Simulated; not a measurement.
Run report: GeSi6, geometry relaxation (part 1 of 3)

The run: geometry relaxation of GeSi6 (slab, 7 atoms in the cell). Method and program: DFT PBEsol, scalar-relativistic, plane waves, PAW, spin-polarised.

The structure derives from a Materials Project entry. The input holds or restrains some coordinates. It belongs to a series of runs on one base structure; here: Ge put at a hollow Si-Si site. Figures and captions count atoms from 1; the log counts them from 0 in places.

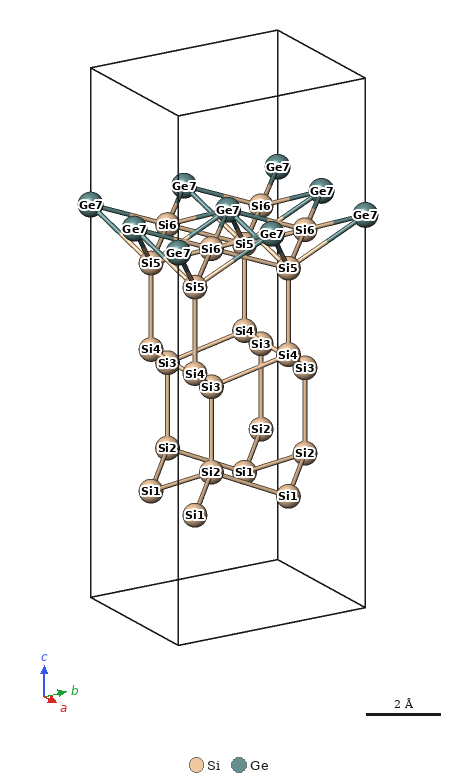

The structure as given in the input (ball-and-stick view of the 2 × 2 repeat of the cell, with the vacuum cut short, seen slightly off an axis; atoms are numbered from 1 in the order of the input). An atom can appear more than once, as a periodic image. Near neighbours in the periodic cell (some may lie outside the picture): Si has 3 Si at 2.35 Å; Si has 4 Si at 2.34 to 2.39 Å; Si has 3 Ge at 2.59 Å and 4 Si at 2.31 to 2.39 Å; Si has 3 Ge at 2.31 Å and 3 Si at 2.31 Å; Ge has 6 Si at 2.31 to 2.59 Å.

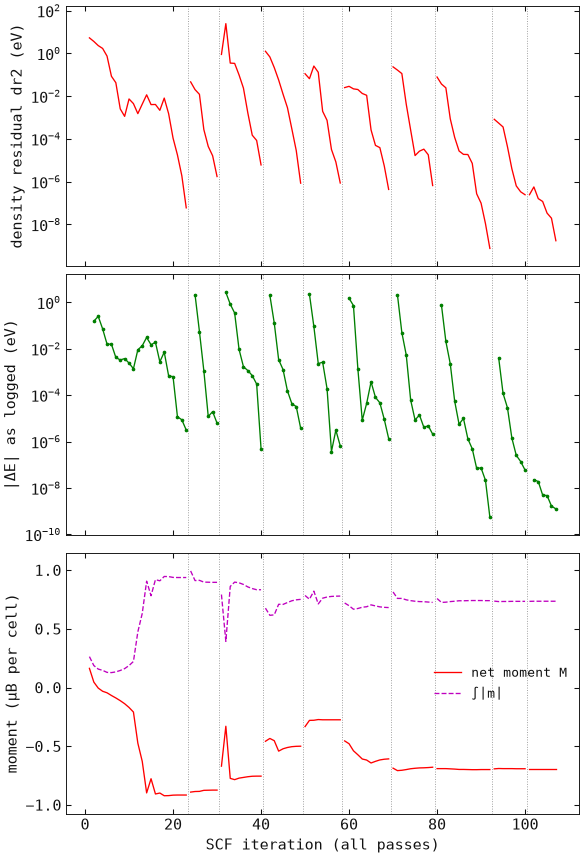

Convergence of the self-consistent field: density residual dr2, size of the energy change and magnetic moment against the SCF iteration. The dotted lines part the SCF passes of the relaxation: geometry steps, rejected trials and re-solves on a re-selected basis. The 10 passes take 7 to 23 iterations each, 107 in all. The net moment goes from 0.2 to −0.7 μB per cell.

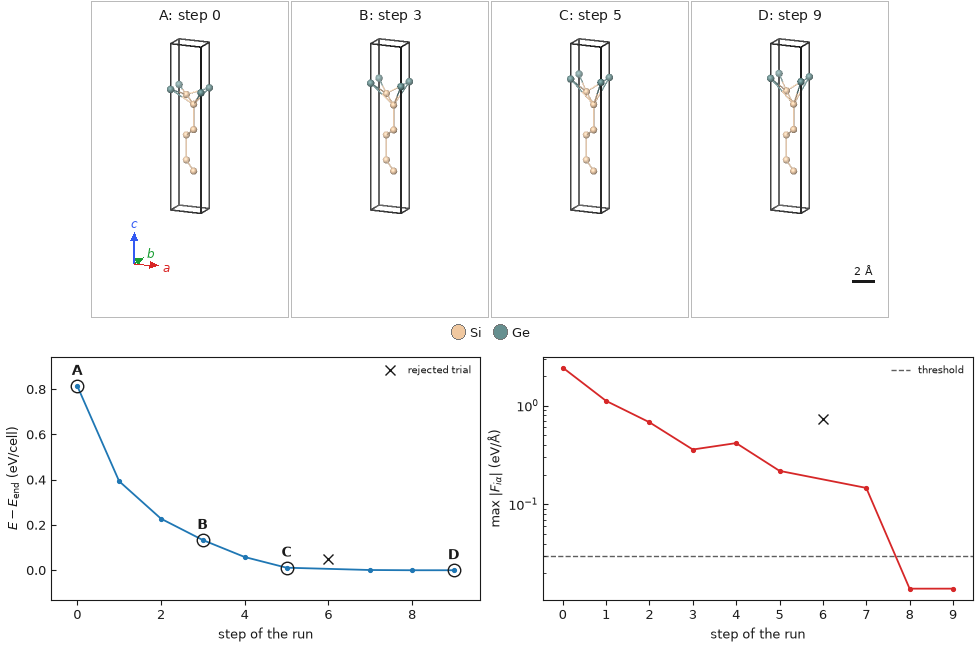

Frames of the restrained relaxation (ball-and-stick view of the cell of the calculation, with the vacuum cut short, seen slightly off an axis) above the curves, on which the letters mark them (the first geometry is step 0 here and step 1 in the log).

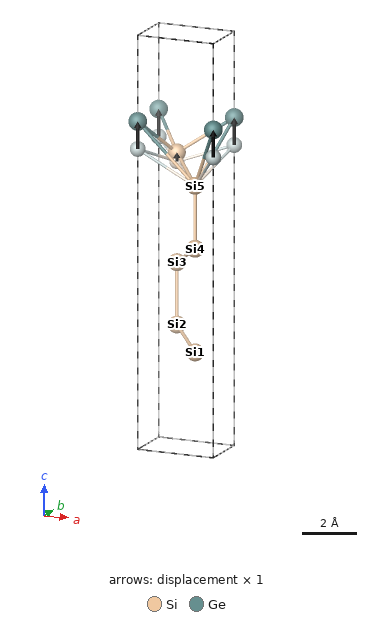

Start (faint) and end (solid) with the displacements as black arrows, at true length (ball-and-stick view of the cell of the calculation, with the vacuum cut short, seen slightly off an axis). The largest move is that of Ge7, 1.05 Å. By element the largest moves are Ge 1.05 Å, Si 0.35 Å. The lattice vectors keep their values. Distances before and after: Si5–Ge7 2.589 → 3.250 Å, Si6–Ge7 2.311 → 2.604 Å, Si5–Si6 2.308 → 2.426 Å. Among the angles that change: Si5–Ge7–Si6 131.4° → 100.8°, Si5–Ge7–Si5 95.3° → 72.1°, Ge7–Si6–Ge7 111.7° → 94.5°. Over 9 geometry steps the energy falls by 0.814 eV per cell of the calculation. The largest force component left free by the constraints goes from 2.4 to 0.014 eV/Å. The line search rejected the trial step at point 6 (counted from 0) and went back. (Atoms are counted from 1 in the order of the input.)

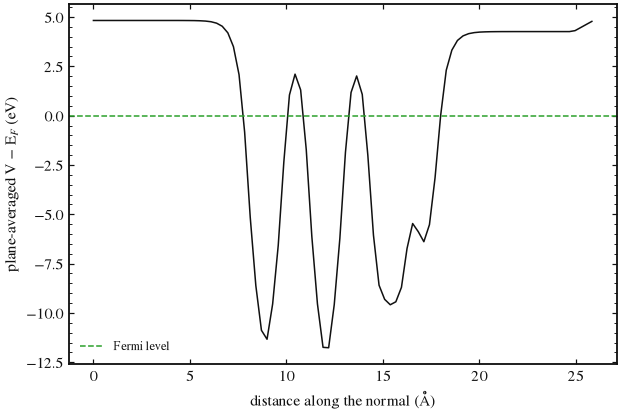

Plane average of the electrostatic potential energy of an electron across the cell, from the Fermi level. The vacuum level lies 4.26 eV above the Fermi level on the upper side and 4.82 eV on the lower.

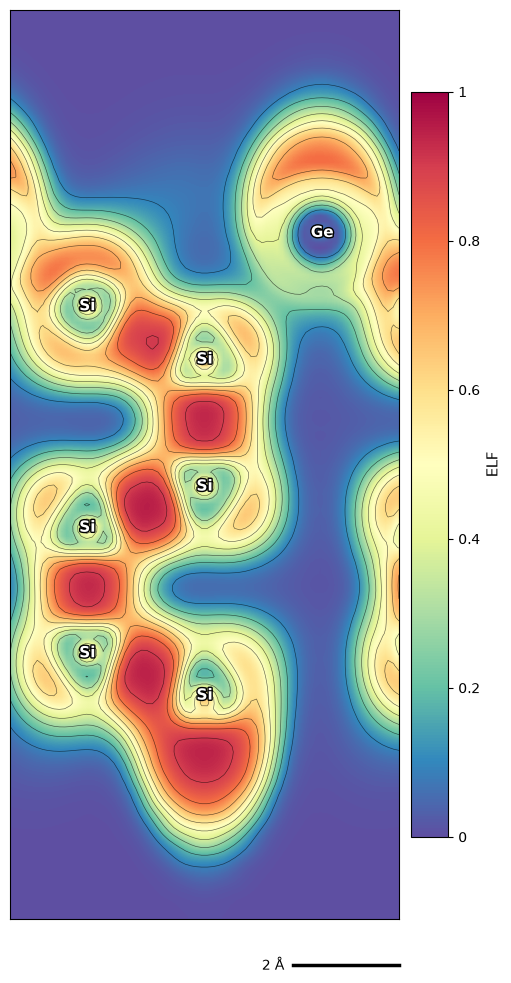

ELF on the (110) plane of the calculation cell, a cut from vacuum to vacuum. Si–Si (2.34 Å): the ELF peaks at about 0.95 between the atoms, which marks a covalent bond. The fields are those of the smooth PAW valence density.

The input and output of the run follow.

### Input
```yaml
crystal:
  lattice:
    - [3.8248883482, 0.0, 0.0]
    - [-1.9124441741, 3.3124504762, 0.0]
    - [0.0, 0.0, 26.1211317575]
  atoms:
    - { symbol: Si, position: [0.6666666667, 0.3333333333, 0.3254070336] }
    - { symbol: Si, position: [0.3333333333, 0.6666666667, 0.3559122529] }
    - { symbol: Si, position: [0.3333333333, 0.6666666667, 0.4464642099] }
    - { symbol: Si, position: [0.6666666667, 0.3333333333, 0.4756407793] }
    - { symbol: Si, position: [0.6666666667, 0.3333333333, 0.5672640865] }
    - { symbol: Si, position: [0.3333333333, 0.6666666667, 0.5929366587] }
    - { symbol: Ge, position: [0.0, 0.0, 0.6189692214], spin: 2.0 }
basis:
  ecutwfc: 420
kpoints:
  mp_grid: { grid: [9, 9, 1] }
hamiltonian:
  xc: pbesol
scf:
  occupations: { method: gaussian, width: 0.05 }
output:
  forces: true
  eigenvalues: true
  populations: true
  write_density: true
  write_potential: true
  elf: true
  volumetric_format: npy
magnetization:
  spin_polarized: true
relax:
  adjacent_minimum: "off"
  f_tol: 0.03
  max_steps: 70
  constraints: [{ sites: [0, 1, 2] }]
efield:
  axis: 3
  dipole_correction: true
  ramp_width: 0.04
```

Command:
```bash
dft run input.yaml --threads 1 --pin off --max-ram 2560MiB --backend cpu --events-out ev --progress --plain --runs-dir out
```

### Log
```
Engine: dft, x86_64-unknown-linux-gnu
Pseudopotentials: kind: paw
Pseudopotential: Si, paw, valence charge 4, recommended cutoff 420 eV (normal), Si.paw
Pseudopotential: Ge, paw, valence charge 14, recommended cutoff 420 eV (normal), Ge.paw
Functional definition: PBEsol
  exchange = pbesol_x
  correlation = pbesol_c
Crystal: 7 atoms, lattice volume = 330.948 Å³
Basis set: ecut = 420 eV, 6459 PW (Γ), exchange–correlation on 54×54×360 points (8 copies of the dense FFT grid, shifted against one another)
Bands: 27, of which v1, the nominal top of the filled ones, is band 19 counted from 1 (18 counted from 0)
Symmetry: 6 space group operations
k-points: 12 of 81 (time reversal used)
Non-local potential: Si, projectors of the file, l = 0: 2, l = 1: 2, l = 2: 2
Non-local potential: Ge, projectors of the file, l = 0: 2, l = 1: 2, l = 2: 3, l = 3: 1
PAW form: soft (Blöchl's): semilocal exchange-correlation on the pseudo side does not see the compensation charge
PAW frozen core: Si, regenerated for the run's functional, and the local potential with it (the file was generated under x = pbe(κ = 0.804, μ = 0.2195149727645171), c = pbe(β = 0.06672455060314922))
PAW frozen core: Ge, regenerated for the run's functional, and the local potential with it (the file was generated under x = pbe(κ = 0.804, μ = 0.2195149727645171), c = pbe(β = 0.06672455060314922))
PAW one-centre angular grid: Si, 110 points (default); XC on 64 Gauss nodes
PAW one-centre angular grid: Ge, 590 points (default); XC on 64 Gauss nodes
Initial density: superposition of atomic densities (neutral atoms: chi_scale 0, normalization atom)
Starting moments: Σ|m| = 2 μB on 1 of 7 sites
Initial wavefunctions: pseudopotential atomic-orbital guess
Functional: x = pbesol(κ = 0.804, μ = 0.12345679012345678), c = pbesol(β = 0.046)
```

The PBEsol relaxation behind this (7 atoms in its input) took 2.6 min of wall time on one thread of AMD EPYC 9R45 (Zen 5), with a peak memory of 0.65 GiB. The host was shared, and the program was a development build.
